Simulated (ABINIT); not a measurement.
# Geometry relaxation of PdRh (part 3 of 3)

PdRh (2 atoms in the cell); Kohn-Sham DFT of a periodic cell, r2SCAN, JTH PAW PBE v2.0, no spin polarisation (ABINIT 10.8.3); cutoff 707.5 eV, 8×8×8 k-mesh, fermi-dirac of 0.05 eV. The structure derives from a Materials Project entry.

## Output, continued
```
 Cartesian coordinates (xcart) [bohr]
  0.00000000000000E+00  0.00000000000000E+00  0.00000000000000E+00
  7.89211160293217E-17 -5.67798352370793E-17  1.26478974253120E+01
 Reduced coordinates (xred)
  0.00000000000000E+00  0.00000000000000E+00  0.00000000000000E+00
  5.00000000000000E-01  5.00000000000000E-01  5.00000000000000E-01
 Cartesian forces (fcart) [Ha/bohr]; max,rms= 0.00000E+00 0.00000E+00 (free atoms)
 -0.00000000000000E+00 -0.00000000000000E+00 -0.00000000000000E+00
 -0.00000000000000E+00 -0.00000000000000E+00 -0.00000000000000E+00
 Gradient of E wrt nuclear positions in reduced coordinates (gred)
  0.00000000000000E+00 -0.00000000000000E+00 -0.00000000000000E+00
  0.00000000000000E+00 -0.00000000000000E+00 -0.00000000000000E+00
 Scale of Primitive Cell (acell) [bohr]
  8.94208396557717E+00  8.94208396557717E+00  8.94208396560128E+00
 Real space primitive translations (rprimd) [bohr]
  2.57828356503473E+00  1.48857271036826E+00  8.43193161687469E+00
 -2.57828356503473E+00  1.48857271036826E+00  8.43193161687469E+00
  0.00000000000000E+00 -2.97714542073653E+00  8.43193161687469E+00
 Unitary Cell Volume (ucvol) [Bohr^3]=  1.94168626846104E+02
 Angles (23,13,12)= [degrees]
  3.35161711158538E+01  3.35161711158538E+01  3.35161711150610E+01
 Lengths [Bohr]
  8.94208396557717E+00  8.94208396557717E+00  8.94208396560128E+00
 Stress tensor in cartesian coordinates (strten) [Ha/bohr^3]
  3.53498533052499E-06  0.00000000000000E+00  0.00000000000000E+00
  0.00000000000000E+00  3.53498126272334E-06  0.00000000000000E+00
  0.00000000000000E+00  0.00000000000000E+00 -1.13929390097578E-05
 Total energy (etotal) [Ha]= -2.08102055519922E+02

 Difference of energy with previous step (new-old):
           Absolute (Ha)=-1.45026E-06
           Relative     =-6.96896E-09

--- Iteration: ( 5/60) Internal Cycle: (1/1)
--------------------------------------------------------------------------------

---SELF-CONSISTENT-FIELD CONVERGENCE--------------------------------------------

--- !BeginCycle
iteration_state: {dtset: 1, itime: 5, icycle: 1, }
solver: {iscf: 17, nstep: 100, nline: 4, wfoptalg: 10, }
tolerances: {tolvrs: 1.00E-07, }
...

     iter   Etot(hartree)      deltaE(h)  residm     nres2
 ETOT  1  -208.10206668219    -2.081E+02 4.939E-02 5.678E-02
 ETOT  2  -208.10206964942    -2.967E-06 8.979E-04 4.463E-02
 ETOT  3  -208.10209883660    -2.919E-05 3.506E-05 1.076E-01
 ETOT  4  -208.10205206763     4.677E-05 2.116E-05 1.825E-03
 ETOT  5  -208.10205636602    -4.298E-06 4.567E-06 5.651E-04
 ETOT  6  -208.10205649068    -1.247E-07 1.195E-06 2.039E-04
 ETOT  7  -208.10205652820    -3.752E-08 3.447E-06 1.989E-05
 ETOT  8  -208.10205655990    -3.170E-08 5.027E-07 2.800E-05
 ETOT  9  -208.10205655403     5.876E-09 1.120E-06 2.938E-06
 ETOT 10  -208.10205655442    -3.971E-10 3.271E-07 1.154E-06
 ETOT 11  -208.10205655473    -3.027E-10 6.687E-07 4.923E-07
 ETOT 12  -208.10205655479    -6.216E-11 2.261E-07 6.136E-08

 At SCF step   12       nres2   =  6.14E-08 < tolvrs=  1.00E-07 =>converged.

Result for kinetic energy density :

--------------------------------------------------------------------------------
 Total kinetic energy density [Ha/Bohr^3]
)     Maximum=    1.0326E+00  at reduced coord.    0.5156    0.5313    0.5313
)     Minimum=    9.9654E-03  at reduced coord.    0.2500    0.2500    0.2500
   Integrated=    2.8401E+01
--------------------------------------------------------------------------------

 Cartesian components of stress tensor (hartree/bohr^3)
  sigma(1 1)=  1.85939406E-06  sigma(3 2)=  0.00000000E+00
  sigma(2 2)=  1.85938999E-06  sigma(3 1)=  0.00000000E+00
  sigma(3 3)=  4.84562418E-07  sigma(2 1)=  0.00000000E+00

--- !ResultsGS
iteration_state: {dtset: 1, itime: 5, icycle: 1, }
comment   : Summary of ground state results
lattice_vectors:
- [  2.5772213,   1.4879594,   8.4421868, ]
- [ -2.5772213,   1.4879594,   8.4421868, ]
- [  0.0000000,  -2.9759188,   8.4421868, ]
lattice_lengths: [   8.95135,    8.95135,    8.95135, ]
lattice_angles: [ 33.466,  33.466,  33.466, ] # degrees, (23, 13, 12)
lattice_volume:   1.9424462E+02
convergence: {deltae: -6.216E-11, res2:  6.136E-08, residm:  2.261E-07, diffor: null, }
etotal    :  -2.08102057E+02
entropy   :   0.00000000E+00
fermie    :   5.02923165E-01
cartesian_stress_tensor: # hartree/bohr^3
- [  1.85939406E-06,   0.00000000E+00,   0.00000000E+00, ]
- [  0.00000000E+00,   1.85938999E-06,   0.00000000E+00, ]
- [  0.00000000E+00,   0.00000000E+00,   4.84562418E-07, ]
pressure_GPa:  -4.1222E-02
xred      :
- [  0.0000E+00,   0.0000E+00,   0.0000E+00, Pd]
- [  5.0000E-01,   5.0000E-01,   5.0000E-01, Rh]
cartesian_forces: # hartree/bohr
- [ -0.00000000E+00,  -0.00000000E+00,  -0.00000000E+00, ]
- [ -0.00000000E+00,  -0.00000000E+00,  -0.00000000E+00, ]
force_length_stats: {min:   0.00000000E+00, max:   0.00000000E+00, mean:   0.00000000E+00, }
...

 Integrated electronic density in atomic spheres:
 ------------------------------------------------
 Atom  Sphere_radius  Integrated_density
    1        2.51165         17.01251354
    2        2.21251         14.86177814

---OUTPUT-----------------------------------------------------------------------

 Cartesian coordinates (xcart) [bohr]
  0.00000000000000E+00  0.00000000000000E+00  0.00000000000000E+00
  3.01024691101452E-16 -5.68479280976852E-17  1.26632802405172E+01
 Reduced coordinates (xred)
  0.00000000000000E+00  0.00000000000000E+00  0.00000000000000E+00
  5.00000000000000E-01  5.00000000000000E-01  5.00000000000000E-01
 Cartesian forces (fcart) [Ha/bohr]; max,rms= 0.00000E+00 0.00000E+00 (free atoms)
 -0.00000000000000E+00 -0.00000000000000E+00 -0.00000000000000E+00
 -0.00000000000000E+00 -0.00000000000000E+00 -0.00000000000000E+00
 Gradient of E wrt nuclear positions in reduced coordinates (gred)
  0.00000000000000E+00 -0.00000000000000E+00 -0.00000000000000E+00
  0.00000000000000E+00 -0.00000000000000E+00 -0.00000000000000E+00
 Scale of Primitive Cell (acell) [bohr]
  8.95134687855915E+00  8.95134687855915E+00  8.95134687858321E+00
 Real space primitive translations (rprimd) [bohr]
  2.57722125330473E+00  1.48795938440496E+00  8.44218682701149E+00
 -2.57722125330473E+00  1.48795938440496E+00  8.44218682701149E+00
  0.00000000000000E+00 -2.97591876880992E+00  8.44218682701149E+00
 Unitary Cell Volume (ucvol) [Bohr^3]=  1.94244616101394E+02
 Angles (23,13,12)= [degrees]
  3.34662651175600E+01  3.34662651175600E+01  3.34662651167684E+01
 Lengths [Bohr]
  8.95134687855915E+00  8.95134687855915E+00  8.95134687858321E+00
 Stress tensor in cartesian coordinates (strten) [Ha/bohr^3]
  1.85939405580871E-06  0.00000000000000E+00  0.00000000000000E+00
  0.00000000000000E+00  1.85938999133772E-06  0.00000000000000E+00
  0.00000000000000E+00  0.00000000000000E+00  4.84562417940593E-07
 Total energy (etotal) [Ha]= -2.08102056554790E+02

 Difference of energy with previous step (new-old):
           Absolute (Ha)=-1.03487E-06
           Relative     =-4.97289E-09

 At Broyd/MD step   5, gradients are converged :
  max grad (force/stress) = 1.8594E-04 < tolmxf= 5.0000E-04 ha/bohr (free atoms)

================================================================================

 ----iterations are completed or convergence reached----

 Mean square residual over all n,k,spin=   42.965E-11; max=  22.609E-08
 reduced coordinates (array xred) for    2 atoms
       0.000000000000      0.000000000000      0.000000000000
       0.500000000000      0.500000000000      0.500000000000
 rms dE/dt=  0.0000E+00; max dE/dt=  0.0000E+00; dE/dt below (all hartree)
    1       0.000000000000      0.000000000000      0.000000000000
    2       0.000000000000      0.000000000000      0.000000000000

 cartesian coordinates (angstrom) at end:
    1      0.00000000000000     0.00000000000000     0.00000000000000
    2      0.00000000000000    -0.00000000000000     6.70111931401386

 cartesian forces (hartree/bohr) at end:
    1     -0.00000000000000    -0.00000000000000    -0.00000000000000
    2     -0.00000000000000    -0.00000000000000    -0.00000000000000
 frms,max,avg= 0.0000000E+00 0.0000000E+00   0.000E+00  0.000E+00  0.000E+00 h/b

 cartesian forces (eV/Angstrom) at end:
    1     -0.00000000000000    -0.00000000000000    -0.00000000000000
    2     -0.00000000000000    -0.00000000000000    -0.00000000000000
 frms,max,avg= 0.0000000E+00 0.0000000E+00   0.000E+00  0.000E+00  0.000E+00 e/A
 length scales=  8.951346878559  8.951346878559  8.951346878583 bohr
              =  4.736848771808  4.736848771808  4.736848771820 angstroms
 Fermi (or HOMO) energy (hartree) =   0.50292   Average Vxc (hartree)=  -0.50283
 Eigenvalues (hartree) for nkpt=  65  k points:
 kpt#   1, nband= 22, wtk=  0.00195, kpt=  0.0000  0.0000  0.0000 (reduced coord)
  -2.68853   -2.46582   -1.40243   -1.39027   -1.39027   -1.25213   -1.24707   -1.24707
   0.22018    0.28679    0.38193    0.38193    0.38890    0.39211    0.39211    0.45467
   0.45467    0.51223    0.51223    0.54152    0.80184    1.11385
      occupation numbers for kpt#   1
   2.00000    2.00000    2.00000    2.00000    2.00000    2.00000    2.00000    2.00000
   2.00000    2.00000    2.00000    2.00000    2.00000    2.00000    2.00000    2.00000
   2.00000    0.01256    0.01256    0.00000    0.00000    0.00000
 prteigrs : prtvol=0 or 1, do not print more k-points.

--- !EnergyTerms
iteration_state     : {dtset: 1, itime: 5, icycle: 1, }
comment             : Components of total free energy in Hartree
kinetic             :  2.84010241034188E+01
hartree             :  3.37570659626837E+01
xc                  : -8.92058509391551E+00
Ewald energy        : -1.92490732427345E+02
psp_core            :  1.21724151533173E+01
local_psp           : -1.23469487542581E+02
PAW spherical_terms :  4.24492199147706E+01
internal            : -2.08101079929651E+02
'-kT*entropy'       : -9.79181327126771E-04
total_energy        : -2.08102059110978E+02
total_energy_eV     : -5.66274550905280E+03
...

--- !EnergyTermsDC
iteration_state     : {dtset: 1, itime: 5, icycle: 1, }
comment             : '"Double-counting" decomposition of free energy'
band_energy         : -1.87511191081162E+01
Ewald energy        : -1.92490732427345E+02
psp_core            :  1.21724151533173E+01
xc_dc               : -3.09698220740557E+01
PAW spherical_terms :  2.19381810827374E+01
internal            : -2.08101077373463E+02
'-kT*entropy'       : -9.79181327126771E-04
total_energy_dc     : -2.08102056554790E+02
total_energy_dc_eV  : -5.66274543949537E+03
...

--- !EnergyTermsWithPAWCore
iteration_state     : {dtset: 1, itime: 5, icycle: 1, }
comment             : 'Components of total free energy, including PAW core contributions'
Total energy        : -9.83133305864869E+03
Total energy DC     : -9.83133305609250E+03
Total energy (eV)   : -2.67524201171771E+05
Total energy DC (eV): -2.67524201102214E+05
...

 Cartesian components of stress tensor (hartree/bohr^3)
  sigma(1 1)=  1.85939406E-06  sigma(3 2)=  0.00000000E+00
  sigma(2 2)=  1.85938999E-06  sigma(3 1)=  0.00000000E+00
  sigma(3 3)=  4.84562418E-07  sigma(2 1)=  0.00000000E+00

-Cartesian components of stress tensor (GPa)         [Pressure= -4.1222E-02 GPa]
- sigma(1 1)=  5.47052618E-02  sigma(3 2)=  0.00000000E+00
- sigma(2 2)=  5.47051422E-02  sigma(3 1)=  0.00000000E+00
- sigma(3 3)=  1.42563185E-02  sigma(2 1)=  0.00000000E+00

== END DATASET(S) ==============================================================
================================================================================

 -outvars: echo values of variables after computation  --------
            acell      8.9513468786E+00  8.9513468786E+00  8.9513468786E+00 Bohr
           etotal     -2.0810205655E+02
            fcart     -0.0000000000E+00 -0.0000000000E+00 -0.0000000000E+00
                      -0.0000000000E+00 -0.0000000000E+00 -0.0000000000E+00
            rprim      2.8791435393E-01  1.6622742975E-01  9.4311916872E-01
                      -2.8791435393E-01  1.6622742975E-01  9.4311916872E-01
                       0.0000000000E+00 -3.3245485949E-01  9.4311916872E-01
           strten      1.8593940558E-06  1.8593899913E-06  4.8456241794E-07
                       0.0000000000E+00  0.0000000000E+00  0.0000000000E+00
           xangst      0.0000000000E+00  0.0000000000E+00  0.0000000000E+00
                       1.5929540634E-16 -3.0082628016E-17  6.7011193140E+00
             xred      0.0000000000E+00  0.0000000000E+00  0.0000000000E+00
                       5.0000000000E-01  5.0000000000E-01  5.0000000000E-01
 Calculation completed.
```

## Trajectory as extended XYZ (Å, eV, eV/Å), 5 frames, from step=0 to step=4
```
2
Lattice="1.3792 0.7963 4.4952 -1.3792 0.7963 4.4952 0.0000 -1.5926 4.4952" Properties=species:S:1:pos:R:3:forces:R:3 step=0 energy=-5662.72730
Pd    0.0000    0.0000    0.0000    0.0000   0.0000   0.0000
Rh    0.0000    0.0000    6.7429    0.0000   0.0000   0.0000
2
Lattice="1.3702 0.7911 4.4717 -1.3702 0.7911 4.4717 0.0000 -1.5822 4.4717" Properties=species:S:1:pos:R:3:forces:R:3 step=1 energy=-5662.74258
Pd    0.0000    0.0000    0.0000    0.0000   0.0000   0.0000
Rh    0.0000    0.0000    6.7076    0.0000   0.0000   0.0000
2
Lattice="1.3644 0.7877 4.4597 -1.3644 0.7877 4.4597 0.0000 -1.5755 4.4597" Properties=species:S:1:pos:R:3:forces:R:3 step=2 energy=-5662.74537
Pd    0.0000    0.0000    0.0000    0.0000   0.0000   0.0000
Rh    0.0000    0.0000    6.6896    0.0000   0.0000   0.0000
2
Lattice="1.3644 0.7877 4.4620 -1.3644 0.7877 4.4620 0.0000 -1.5754 4.4620" Properties=species:S:1:pos:R:3:forces:R:3 step=3 energy=-5662.74541
Pd    0.0000    0.0000    0.0000    0.0000   0.0000   0.0000
Rh    0.0000    0.0000    6.6930    0.0000   0.0000   0.0000
2
Lattice="1.3638 0.7874 4.4674 -1.3638 0.7874 4.4674 0.0000 -1.5748 4.4674" Properties=species:S:1:pos:R:3:forces:R:3 step=4 energy=-5662.74544
Pd    0.0000    0.0000    0.0000    0.0000   0.0000   0.0000
Rh    0.0000    0.0000    6.7011    0.0000   0.0000   0.0000
```

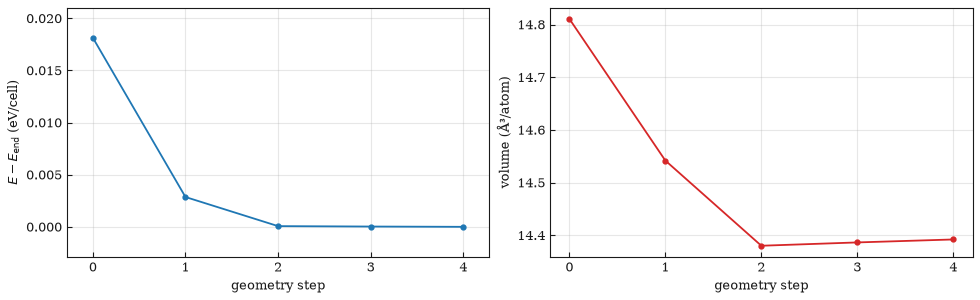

*Progress of the relaxation, step by step (steps are counted from 0).*

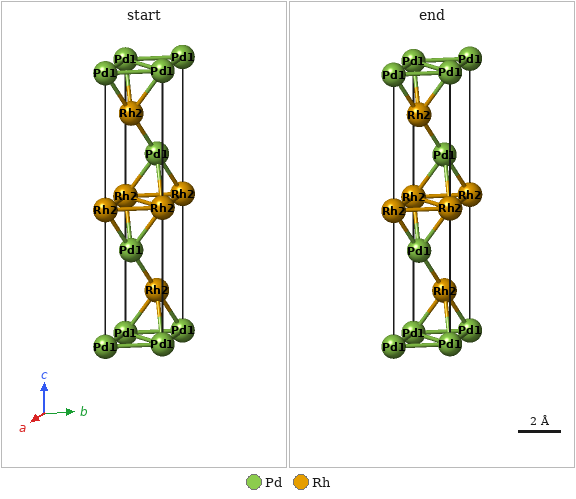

*Before (left) and after (right) the relaxation, at one scale (ball-and-stick view of the cell 3 times as large as that of the calculation, set on its symmetry axes, seen slightly off an axis).*

The energy falls by 18.1 meV per cell of the calculation in 4 geometry steps. All forces vanish by symmetry, so only the cell relaxes. The atoms keep their places relative to the cell (all moves are under 0.005 Å). Cell: a = b 2.758 → 2.728 Å (−1.1 %), c 13.486 → 13.402 Å (−0.6 %). Volume −2.8 %. Distances before and after: Rh2–Rh2 2.758 → 2.728 Å, Pd1–Pd1 2.758 → 2.728 Å, Pd1–Rh2 2.755 → 2.733 Å. The space group stays R-3m (No. 166). (Atoms are counted from 1 in the order of the input.)

The run was set up as follows.

## Input file
```
pp_dirpath "./"
pseudos "Pd.GGA_PBE-JTH.xml, Rh.GGA_PBE-JTH.xml"

acell 3*1.0 Angstrom
rprim
     1.3792149729     0.7962901359     4.4952460509
    -1.3792149729     0.7962901359     4.4952460509
     0.0000000000    -1.5925802718     4.4952460509
ntypat 2
znucl 46 45
natom 2
typat 1 2
xred
     0.0000000000     0.0000000000     0.0000000000
     0.5000000000     0.5000000000     0.5000000000
chkprim 0
chksymtnons 0
tolsym 1.0e-6

ecut 26.0
pawecutdg 48.0
pawovlp -1

kptopt 1
ngkpt 8 8 8
nshiftk 1
shiftk 0.0 0.0 0.0

ixc -497498
usekden 1
pawxcdev 0

nband 22
occopt 3
tsmear 0.00183747

nstep 100
tolvrs 1.0e-7

iomode 3
prtwf 0
prtden 0
prteig 0
prtebands 0

ionmov 2
ntime 60
tolmxf 0.0005
optcell 2
dilatmx 1.08
ecutsm 0.5
```

Run as:
```bash
mpirun --bind-to none -np 4 abinit run.abi > log 2>&1
```

## Key numbers

- outcome: converged
- space group (tolerance 0.01 Å): R-3m (166)
- electrons treated: 35
- free energy: −5662.7454 eV
- Fermi energy: 13.685 eV
- gap on the k-point mesh: none (metallic)
- pressure: −0.04 GPa
- final volume: 28.78 Å³
- largest force (length of the vector) at the end: under 0.001 eV/Å
- final cell: a = 4.737 Å, b = 4.737 Å, c = 4.737 Å, α = 33.47°, β = 33.47°, γ = 33.47°
- hardware: 4 threads of Arm Neoverse V2, 24 GiB of memory available, shared host
- wall time: 21 min (CPU time 82 min)
- peak memory: 1.2 GiB
